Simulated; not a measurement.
GdTaO4

Input file:

```
crystal:
  lattice:
    - [3.550615866, -5.6023777814, -0.0049408724]
    - [3.550615866, 5.6023777814, -0.0049408724]
    - [-3.3150907407, 0.0, 3.90574038]
  atoms:
    - { symbol: Gd, position: [0.6315939062, 0.3684060938, 0.25], spin: 7.5 }
    - { symbol: Gd, position: [0.3684060938, 0.6315939062, 0.75], spin: 7.5 }
    - { symbol: Ta, position: [0.1006762278, 0.8993237722, 0.25] }
    - { symbol: Ta, position: [0.8993237722, 0.1006762278, 0.75] }
    - { symbol: O, position: [0.7910333689, 0.7270026067, 0.7928584021] }
    - { symbol: O, position: [0.2729973933, 0.2089666311, 0.7071415979] }
    - { symbol: O, position: [0.2089666311, 0.2729973933, 0.2071415979] }
    - { symbol: O, position: [0.7270026067, 0.7910333689, 0.2928584021] }
    - { symbol: O, position: [0.3621310223, 0.9471658127, 0.1598565808] }
    - { symbol: O, position: [0.0528341873, 0.6378689777, 0.3401434192] }
    - { symbol: O, position: [0.6378689777, 0.0528341873, 0.8401434192] }
    - { symbol: O, position: [0.9471658127, 0.3621310223, 0.6598565808] }
basis:
  ecutwfc: 420
kpoints:
  mp_grid: { grid: [6, 6, 6] }
  band_path:
    path:
      - [[0.0, 0.0, 0.0], [0.0, 0.0, 0.5], [-0.35898423, 0.35898423, 0.5]]
      - [[-0.64101577, -0.35898423, 0.5], [-0.5, -0.5, 0.5], [0.0, 0.0, 0.0], [-0.5, 0.5, 0.0]]
      - [[-0.5, 0.0, 0.5], [0.0, 0.0, 0.0], [-0.5, 0.0, 0.0]]
    npoints: 10
hamiltonian:
  xc: pbe
scf:
  occupations: { method: gaussian, width: 0.02 }
  n_extra_bands: 30
output:
  forces: true
  stress: true
  eigenvalues: true
  populations: true
  dos: { projected: true, de: 0.02, nscf_kmesh: { grid: [9, 9, 9] } }
  bader: false
  write_density: true
  write_potential: true
  elf: true
  volumetric_format: npy
magnetization:
  spin_polarized: true
checkpoint:
  read: start.run
  write: ck
  compress: false
  write_wavefunctions: false
  write_every: 100000
```

Run with:

```sh
dft run input.yaml --threads 4 --pin off --max-ram 8192MiB --backend cpu --events-out ev --progress --plain --runs-dir out
```

Below, planes, directions and counts refer to the conventional cell (a = 7.10 Å, b = 11.20 Å, c = 5.12 Å, α = 90.00°, β = 130.40°, γ = 90.00°).

Space group C2/c; a structure taken from a database or generated by program, which may or may not match a known phase; spin-polarised.

Theory: DFT PBE, scalar-relativistic, plane waves, PAW.

Core electrons are frozen (PAW), and the valence fields are smoothed inside the atomic spheres.

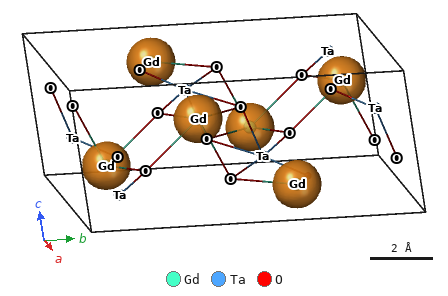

Figure 1. Isosurface of the magnetisation density (up minus down) at +0.5 e/Å³ (orange), seen slightly off an axis. Sticks mark near contacts.

**Where is the spin, and how is it ordered?**

The largest spin moments sit on Gd: +6.8 μB (×4) in one cell of 24 atoms: parallel moments (a ferromagnetic arrangement) in this solution. The cell of the calculation (12 atoms) carries 14.0 μB of net spin moment.

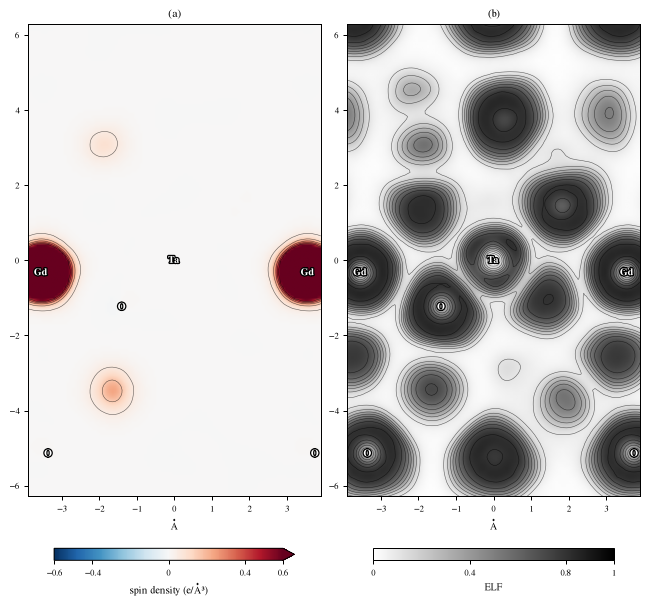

Figure 2. (a) spin density; (b) ELF on the (011) plane of the conventional cell.

**What does the map show?**

- The section cuts through Gd, Ta and O sites.
- Atoms just off the plane (Gd, 0.9 Å away, Ta, 0.7 Å away and O, 0.3 Å away) can leave unmarked features too.
- Ta–O (1.87 Å): the ELF peaks at about 0.80 in the valence shell of O, 0.6 Å from its nucleus, and drops to about 0.30 between the two atoms: no localised pair shows between them.
- Gd–O (2.34 Å): the ELF peaks at about 0.85 in the valence shell of O, 0.6 Å from its nucleus, and drops to about 0.15 between the two atoms; no localised pair shows between them.
- The features right at Gd and Ta lie inside the PAW spheres, where the map follows smoothed inner orbitals and isn't to be read closely.

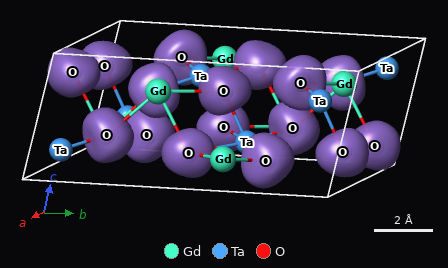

Figure 3. Isosurface of the electron localisation function at 0.65 (purple), seen slightly off an axis. Core shells and regions of very low density are left out. Sticks mark near contacts.

**Describe the localisation domains.**

The surface consists of 16 regions wrapped around O (the valence shell of each), counted in one cell of 24 atoms. Regions shared between cells count once.

**Does the calculation make it a metal, or give it a gap?**

It is gapped, with a Kohn–Sham gap of 3.3 eV at the computed k-points (the band edges may lie off the mesh, which would make the gap smaller).

Time and hardware: a run of the calculation behind this (12 atoms in its input, 2 SCF iterations) took 2.1 min (wall time) on 4 threads of Arm Neoverse V1, with a peak memory of 2.4 GiB. The host was shared, and the program was a development build.
